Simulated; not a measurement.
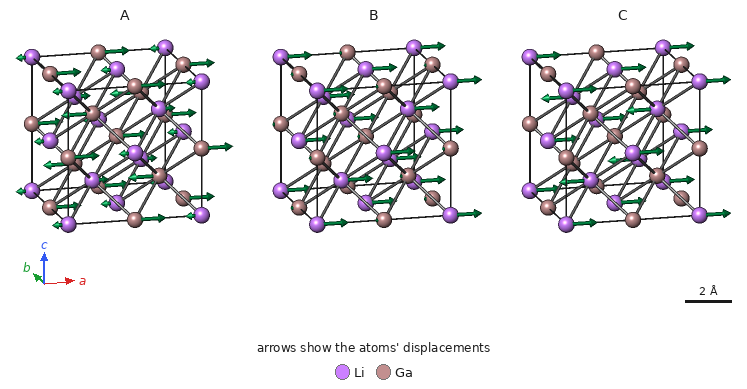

Three optical modes of solid LiGa at the zone centre, in no order (one member of each degenerate set). The green arrows are the displacements of the atoms (eigenvector over the root of the mass), of arbitrary overall length and sign. Style: ball-and-stick. Shown: the conventional cell (4 times the calculation's cell), slightly off an axis. Lengths and directions refer to the drawn axes.

Computed with DFT LDA, scalar-relativistic, plane waves, PAW. (plane-wave cutoff 420 eV; k-point mesh 12 × 12 × 12; occupations fermi dirac; smearing width 0.15 eV; no spin polarisation)

The frequencies depend somewhat on the k-mesh and the smearing.

### Rank the modes by frequency, softest first.

A (182 cm⁻¹), B (259 cm⁻¹), C (374 cm⁻¹). A, T₂g: All motion is along a; atoms of one kind move against one another, with no net shift of any sublattice; the kinetic energy is shared as Ga 98 %, Li 2 %. B, T₁u: The Li sublattice moves against the Ga sublattice, along a; the kinetic energy is shared as Li 91 %, Ga 9 %. C, T₂g: The Ga atoms hardly move; all motion is along a; atoms of one kind move against one another, with no net shift of their sublattice; the kinetic energy is shared as Li 98 %, Ga 2 %. The crystal is metallic in this run.

A run of the LDA phonon calculation behind this took 55 s of wall time on one thread of Arm Neoverse V2, with a peak memory of 0.89 GiB. Command: `dft run input.yaml --threads 1 --pin off --max-ram 3072MiB --backend cpu --events-out ev --progress --plain --runs-dir out`. The host was shared with other jobs. The program was a development build.
